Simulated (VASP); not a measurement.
**Run report: HfO2, optical-spectrum calculation (part 4 of 4)**

HfO2 (P-1, 3 atoms in the cell); Kohn-Sham DFT of a periodic cell, revPBE, DFT+U, spin-orbit coupling, VASP PAW PBE potentials, soft, no spin polarisation (VASP 6.6.1); cutoff 400 eV, 7×7×7 k-mesh, Gaussian smearing of 0.1 eV. The structure derives from an entry of the Crystallography Open Database.

Geometry of the input (Å; fractional positions):
```
0.0622  2.5667  2.5660
2.5267  0.0790  2.5492
2.6218  2.6450  -0.0161
Hf 0.0000  0.0000  0.0000
O  0.7500  0.7500  0.7500
O  0.2500  0.2500  0.2500
```

### Parts of OUTCAR, continued
```
    65.68527     0.01188     0.01207     0.01097    -0.00082    -0.00076     0.00047
    66.59756     0.01328     0.01101     0.00927     0.00001     0.00042    -0.00065
    67.50986     0.00885     0.00753     0.00619     0.00087    -0.00053     0.00050
    68.42215     0.00641     0.00810     0.01036     0.00110    -0.00020    -0.00063
    69.33445     0.00702     0.00773     0.00691     0.00237    -0.00004    -0.00032
    70.24674     0.00592     0.00773     0.00415     0.00082    -0.00025    -0.00042
    71.15904     0.00712     0.00528     0.00667     0.00084     0.00001     0.00050
    72.07133     0.00648     0.00566     0.00625     0.00117     0.00008    -0.00023
    72.98363     0.00266     0.00286     0.00229     0.00035    -0.00013    -0.00014
    73.89593     0.00257     0.00274     0.00334     0.00005     0.00004     0.00029
    74.80822     0.00003     0.00003     0.00002     0.00011    -0.00000    -0.00001
    75.72052     0.00029     0.00031     0.00007     0.00026    -0.00005    -0.00008
    76.63281     0.00000     0.00000    -0.00000     0.00001    -0.00000    -0.00000
    77.54511     0.00000     0.00000    -0.00000     0.00000    -0.00000    -0.00000
    78.45740     0.00000     0.00000    -0.00000     0.00000    -0.00000    -0.00000
    79.36970     0.00000     0.00000    -0.00000     0.00000    -0.00000    -0.00000
    80.28199     0.00000     0.00000    -0.00000     0.00000    -0.00000    -0.00000
    81.19429     0.00000     0.00000    -0.00000     0.00000    -0.00000    -0.00000
    82.10658     0.00000     0.00000    -0.00000     0.00000    -0.00000    -0.00000
    83.01888     0.00000     0.00000    -0.00000     0.00000    -0.00000    -0.00000
    83.93117     0.00000     0.00000    -0.00000     0.00000    -0.00000    -0.00000
    84.84347     0.00000     0.00000    -0.00000     0.00000    -0.00000    -0.00000
    85.75576     0.00000     0.00000    -0.00000     0.00000    -0.00000    -0.00000
    86.66806     0.00000     0.00000    -0.00000     0.00000    -0.00000    -0.00000
    87.58036     0.00000     0.00000    -0.00000     0.00000    -0.00000    -0.00000
    88.49265     0.00000     0.00000    -0.00000     0.00000    -0.00000    -0.00000
    89.40495     0.00000     0.00000    -0.00000     0.00000    -0.00000    -0.00000
    90.31724     0.00000     0.00000    -0.00000     0.00000    -0.00000    -0.00000

  frequency dependent      REAL DIELECTRIC FUNCTION (independent particle, no local field effects) current-current
     E(ev)        X           Y           Z          XY          YZ          ZX
  --------------------------------------------------------------------------------------------------------------
     0.00000     4.80979     4.87046     4.88133    -0.06522    -0.00377     0.01414
     0.91230     4.85161     4.91327     4.92449    -0.06596    -0.00389     0.01430
     1.82459     4.98692     5.05175     5.06420    -0.06844    -0.00433     0.01484
     2.73689     5.24729     5.31803     5.33332    -0.07369    -0.00528     0.01597
     3.64918     5.71976     5.79979     5.82267    -0.08532    -0.00742     0.01836
     4.56148     6.70489     6.80696     6.86152    -0.12591    -0.01305     0.02781
     5.47377     7.79529     9.16040     8.45574    -0.35896    -0.01190     0.10289
     6.38607     6.81359     6.17701     6.19564     0.27147    -0.02813     0.02967
     7.29836     6.85377     7.76334     7.38565     0.86243     0.00612    -0.30452
     8.21066     3.84197     4.05426     4.21480    -0.41185    -0.16634     0.02336
     9.12295     1.58668     1.19083     0.84161    -2.28706     0.56285     0.34058
    10.03525    -2.84437    -2.95930    -2.41791     0.18207    -0.15622     0.01590
    10.94754    -1.22841    -1.31885    -0.91215     0.33812    -0.00134    -0.02009
    11.85984    -1.35567    -1.52173    -1.32391     0.35560    -0.05738     0.02778
    12.77214    -1.24367    -1.28422    -0.99997     0.01206    -0.02731     0.03121
    13.68443    -0.38324    -0.43323    -0.18566     0.30039    -0.01156    -0.00495
    14.59673    -0.05071    -0.25678    -0.29175     0.13837    -0.02695     0.00701
    15.50902     0.06421    -0.00245    -0.04086     0.18686     0.00817    -0.03778
    16.42132     0.85038     0.83170     0.68161     0.26148     0.01385    -0.07132
    17.33361     0.98938     0.96420     1.08992     0.22130     0.00213    -0.02967
    18.24591     0.61884     0.49225     0.43431     0.13132    -0.00303    -0.03020
    19.15820     1.48291     1.48080     1.46371     0.20405     0.00826    -0.05987
    20.07050     1.25138     1.23185     1.28523     0.34022     0.02214    -0.07753
    20.98279    -0.03950     0.03315     0.25479    -0.10609    -0.00694     0.05067
    21.89509     0.84717     0.66859     0.51907     0.11868     0.01663     0.00070
    22.80738    -0.05436    -0.02285     0.03153    -0.07039    -0.01660     0.02563
    23.71968     0.51374     0.39087     0.25546     0.04182     0.02162    -0.03489
    24.63198     0.49848     0.50428     0.59646    -0.03723     0.00979     0.01799
    25.54427     0.33525     0.27494     0.26786    -0.00513     0.01561     0.01168
    26.45657     0.27612     0.29392     0.21907    -0.01560     0.00026     0.01444
    27.36886     0.58436     0.57530     0.61472     0.02848    -0.00371     0.01063
    28.28116     0.68878     0.68941     0.60352     0.03032    -0.00083     0.00902
    29.19345     0.64089     0.61521     0.61934     0.01722    -0.00860     0.01317
    30.10575     0.70802     0.69335     0.70448     0.13102     0.00078    -0.03224
    31.01804     0.92546     0.90025     0.95831     0.04619     0.01054     0.00400
    31.93034     1.18264     1.18258     1.19251     0.05100     0.00196    -0.00444
    32.84263     2.12785     2.10225     2.09553     0.09310     0.00347    -0.01579
    33.75493     0.55422     0.63578     0.77609    -0.15130    -0.01358     0.02101
    34.66722     0.57391     0.54395     0.57457     0.25033    -0.01305    -0.05122
    35.57952     0.84853     0.82438     0.64735    -0.10676     0.11309     0.03272
    36.49181     0.58852     0.61208     0.68505    -0.14184     0.00826     0.00971
    37.40411     0.27259     0.26598     0.17361    -0.18541    -0.01067     0.02774
    38.31641     0.19558     0.19471     0.18394    -0.08895    -0.00541     0.01732
    39.22870     0.76747     0.76715     0.72825     0.05686    -0.00514    -0.00821
    40.14100     1.76377     1.73219     1.68270    -0.02299    -0.00696     0.00634
    41.05329    -0.11216    -0.15895    -0.16306    -0.10497    -0.02390     0.02803
    41.96559    -0.18610    -0.20505    -0.22134     0.13224    -0.00205    -0.02976
    42.87788    -0.04283     0.00181    -0.01124    -0.13032     0.02531     0.04172
    43.79018     0.16112     0.17125     0.24472    -0.02447    -0.00516     0.00546
    44.70247     0.05461     0.04863     0.02441    -0.07695    -0.00109     0.00953
    45.61477     0.20250     0.20162     0.19910    -0.01253    -0.01905     0.02033
    46.52706     0.42475     0.43176     0.43762    -0.01843    -0.00471     0.00884
    47.43936     0.78540     0.78717     0.79027    -0.03263    -0.00474     0.01152
    48.35165    -0.28329    -0.27648    -0.28003     0.01498     0.00160    -0.00339
    49.26395     0.23248     0.23215     0.22624     0.01442    -0.00019    -0.00321
    50.17625     0.37914     0.37189     0.37186     0.00806    -0.00021    -0.00305
    51.08854     0.42220     0.42292     0.41925     0.01033     0.00036    -0.00087
    52.00084     0.49150     0.48863     0.48303     0.00556    -0.00003    -0.00197
    52.91313     0.52174     0.52402     0.52584     0.00090     0.00038    -0.00037
    53.82543     0.55363     0.55006     0.55232    -0.00081    -0.00017     0.00199
    54.73772     0.58835     0.58987     0.58806     0.00491    -0.00123    -0.00058
    55.65002     0.59973     0.60364     0.60274    -0.00181    -0.00143     0.00216
    56.56231     0.61230     0.61644     0.61191     0.00004     0.00122    -0.00095
    57.47461     0.61823     0.61843     0.61848     0.00309     0.00104    -0.00052
    58.38690     0.63995     0.64047     0.64068     0.00024    -0.00118     0.00038
    59.29920     0.66935     0.66603     0.66512     0.00295    -0.00003    -0.00132
    60.21149     0.67992     0.67767     0.68195     0.00277    -0.00027    -0.00027
    61.12379     0.69627     0.69790     0.69950     0.00185     0.00042    -0.00082
    62.03609     0.71146     0.71311     0.71296     0.00096     0.00172     0.00156
    62.94838     0.71774     0.71669     0.71690    -0.00033    -0.00124     0.00069
    63.86068     0.72770     0.72901     0.72887     0.00186    -0.00016    -0.00025
    64.77297     0.73575     0.73705     0.73706    -0.00099     0.00045    -0.00097
    65.68527     0.74184     0.74294     0.74324     0.00095     0.00007    -0.00093
    66.59756     0.75338     0.75342     0.75381    -0.00031     0.00028     0.00011
    67.50986     0.75886     0.76034     0.75832     0.00150    -0.00001    -0.00020
    68.42215     0.77476     0.77407     0.77372     0.00003    -0.00011     0.00042
    69.33445     0.78046     0.78076     0.78101     0.00079     0.00023     0.00007
    70.24674     0.78625     0.78632     0.78786    -0.00059    -0.00005     0.00018
    71.15904     0.79004     0.79014     0.79068    -0.00114     0.00013     0.00047
    72.07133     0.79963     0.79990     0.79956     0.00069     0.00016    -0.00022
    72.98363     0.80439     0.80465     0.80498     0.00001    -0.00013    -0.00007
    73.89593     0.81105     0.81101     0.81078    -0.00011     0.00012     0.00035
    74.80822     0.81721     0.81750     0.81736     0.00023     0.00003    -0.00002
    75.72052     0.82327     0.82352     0.82390    -0.00043     0.00018     0.00016
    76.63281     0.82932     0.82949     0.82969    -0.00013     0.00008     0.00005
    77.54511     0.83467     0.83484     0.83501    -0.00006     0.00007     0.00004
    78.45740     0.83965     0.83981     0.83996    -0.00002     0.00006     0.00002
    79.36970     0.84433     0.84449     0.84462     0.00001     0.00006     0.00002
    80.28199     0.84876     0.84891     0.84903     0.00003     0.00005     0.00001
    81.19429     0.85295     0.85310     0.85321     0.00004     0.00005     0.00001
    82.10658     0.85695     0.85709     0.85719     0.00005     0.00005     0.00001
    83.01888     0.86076     0.86089     0.86099     0.00006     0.00005     0.00000
    83.93117     0.86440     0.86453     0.86462     0.00007     0.00004     0.00000
    84.84347     0.86788     0.86800     0.86809     0.00008     0.00004    -0.00000
    85.75576     0.87121     0.87133     0.87142     0.00008     0.00004    -0.00000
    86.66806     0.87440     0.87452     0.87460     0.00009     0.00004    -0.00000
    87.58036     0.87747     0.87758     0.87766     0.00009     0.00004    -0.00001
    88.49265     0.88041     0.88052     0.88060     0.00009     0.00004    -0.00001
    89.40495     0.88324     0.88335     0.88342     0.00010     0.00004    -0.00001
    90.31724     0.88597     0.88607     0.88614     0.00010     0.00003    -0.00001

 Spin-Orbit-Coupling matrix elements

 Ion:    1  E_soc:     -1.2183550
 l=   1
     0.0000000    -0.1996026    -0.1998000
    -0.1996026     0.0000000    -0.1996973
    -0.1998000    -0.1996973     0.0000000
 l=   2
     0.0000000    -0.0008590     0.0000000    -0.0008581    -0.0024921
    -0.0008590     0.0000000    -0.0018759    -0.0008629    -0.0006251
     0.0000000    -0.0018759     0.0000000    -0.0018783     0.0000000
    -0.0008581    -0.0008629    -0.0018783     0.0000000    -0.0006263
    -0.0024921    -0.0006251     0.0000000    -0.0006263     0.0000000
 l=   3
     0.0000000     0.0000000     0.0000000     0.0000000     0.0000000     0.0000000     0.0000000
     0.0000000     0.0000000     0.0000000     0.0000000     0.0000000     0.0000000     0.0000000
     0.0000000     0.0000000     0.0000000     0.0000000     0.0000000     0.0000000     0.0000000
     0.0000000     0.0000000     0.0000000     0.0000000     0.0000000     0.0000000     0.0000000
     0.0000000     0.0000000     0.0000000     0.0000000     0.0000000     0.0000000     0.0000000
     0.0000000     0.0000000     0.0000000     0.0000000     0.0000000     0.0000000     0.0000000
     0.0000000     0.0000000     0.0000000     0.0000000     0.0000000     0.0000000     0.0000000

 Ion:    2  E_soc:     -0.0005025
 l=   1
     0.0000000    -0.0000840    -0.0000834
    -0.0000840     0.0000000    -0.0000838
    -0.0000834    -0.0000838     0.0000000
 l=   2
     0.0000000     0.0000000     0.0000000     0.0000000     0.0000000
     0.0000000     0.0000000     0.0000000     0.0000000     0.0000000
     0.0000000     0.0000000     0.0000000     0.0000000     0.0000000
     0.0000000     0.0000000     0.0000000     0.0000000     0.0000000
     0.0000000     0.0000000     0.0000000     0.0000000     0.0000000
 l=   3
     0.0000000     0.0000000     0.0000000     0.0000000     0.0000000     0.0000000     0.0000000
     0.0000000     0.0000000     0.0000000     0.0000000     0.0000000     0.0000000     0.0000000
     0.0000000     0.0000000     0.0000000     0.0000000     0.0000000     0.0000000     0.0000000
     0.0000000     0.0000000     0.0000000     0.0000000     0.0000000     0.0000000     0.0000000
     0.0000000     0.0000000     0.0000000     0.0000000     0.0000000     0.0000000     0.0000000
     0.0000000     0.0000000     0.0000000     0.0000000     0.0000000     0.0000000     0.0000000
     0.0000000     0.0000000     0.0000000     0.0000000     0.0000000     0.0000000     0.0000000

 Ion:    3  E_soc:     -0.0005025
 l=   1
     0.0000000    -0.0000840    -0.0000834
    -0.0000840     0.0000000    -0.0000838
    -0.0000834    -0.0000838     0.0000000
 l=   2
     0.0000000     0.0000000     0.0000000     0.0000000     0.0000000
     0.0000000     0.0000000     0.0000000     0.0000000     0.0000000
     0.0000000     0.0000000     0.0000000     0.0000000     0.0000000
     0.0000000     0.0000000     0.0000000     0.0000000     0.0000000
     0.0000000     0.0000000     0.0000000     0.0000000     0.0000000
 l=   3
     0.0000000     0.0000000     0.0000000     0.0000000     0.0000000     0.0000000     0.0000000
     0.0000000     0.0000000     0.0000000     0.0000000     0.0000000     0.0000000     0.0000000
     0.0000000     0.0000000     0.0000000     0.0000000     0.0000000     0.0000000     0.0000000
     0.0000000     0.0000000     0.0000000     0.0000000     0.0000000     0.0000000     0.0000000
     0.0000000     0.0000000     0.0000000     0.0000000     0.0000000     0.0000000     0.0000000
     0.0000000     0.0000000     0.0000000     0.0000000     0.0000000     0.0000000     0.0000000
     0.0000000     0.0000000     0.0000000     0.0000000     0.0000000     0.0000000     0.0000000

 total charge

# of ion       s       p       d       tot
------------------------------------------
    1        0.297   6.613   1.221   8.131
    2        1.789   4.312   0.000   6.101
    3        1.789   4.312   0.000   6.101
--------------------------------------------------
tot          3.874  15.238   1.221  20.333

 magnetization (x)

# of ion       s       p       d       tot
------------------------------------------
    1       -0.000  -0.000  -0.000  -0.000
    2       -0.000   0.000   0.000   0.000
    3       -0.000   0.000   0.000   0.000
--------------------------------------------------
tot         -0.000  -0.000  -0.000  -0.000

 magnetization (y)

# of ion       s       p       d       tot
------------------------------------------
    1        0.000   0.000  -0.000   0.000
    2        0.000  -0.000   0.000  -0.000
    3        0.000  -0.000   0.000  -0.000
--------------------------------------------------
tot          0.000   0.000  -0.000   0.000

 magnetization (z)

# of ion       s       p       d       tot
------------------------------------------
    1       -0.000  -0.000  -0.000  -0.000
    2        0.000   0.000   0.000   0.000
    3        0.000   0.000   0.000   0.000
--------------------------------------------------
tot          0.000   0.000  -0.000   0.000
```

### CONTCAR
```
HfO2
   1.00000000000000
     0.0622080000000000    2.5666660000000001    2.5660110000000000
     2.5266850000000001    0.0790410000000000    2.5491779999999999
     2.6218300000000001    2.6449780000000001   -0.0161040000000000
  Hf              O
     1     2
Direct
     0.0000000000000000    0.0000000000000000    0.0000000000000000
     0.7500000000000000    0.7500000000000000    0.7500000000000000
     0.2500000000000000    0.2500000000000000    0.2500000000000000

  0.00000000E+00  0.00000000E+00  0.00000000E+00
  0.00000000E+00  0.00000000E+00  0.00000000E+00
  0.00000000E+00  0.00000000E+00  0.00000000E+00
```

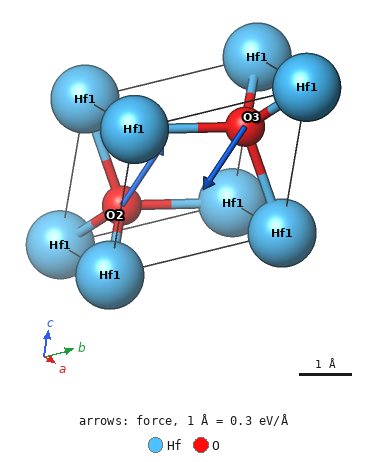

*Forces on the atoms as blue arrows (ball-and-stick view of the reduced cell, seen slightly off an axis; atoms are numbered from 1 in the order of the input).*

The largest act on O2, O3 (0.46 eV/Å). The geometry is not a stationary point of this energy.

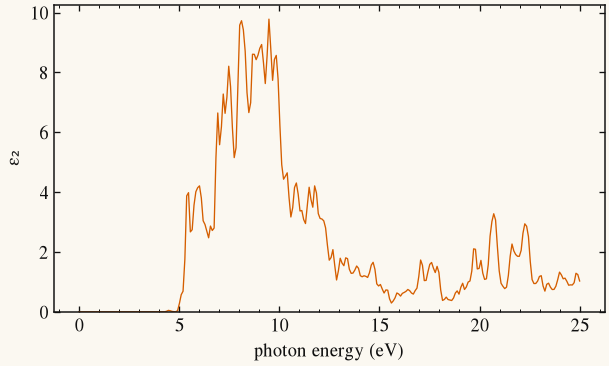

*Imaginary part of the dielectric function (first component that the program prints).*

The highest peak, 9.8, lies at 9.49 eV.

### Summary

- outcome: converged
- space group (tolerance 0.01 Å): P-1 (2)
- electrons treated: 22
- free energy: −28.0103 eV
- Fermi energy of the self-consistent step: 5.150 eV
- gap on the k-point mesh: 4.32 eV
- pressure: 6.33 GPa
- largest force (length of the vector): 0.459 eV/Å
- wall time: 5.3 min
- peak memory: 0.78 GiB

### Remarks

Settings noted for this run: NELMDL set to -8.

Hardware used: one MPI rank of Intel Xeon Platinum 8559C (Emerald Rapids). The host was shared with other jobs.
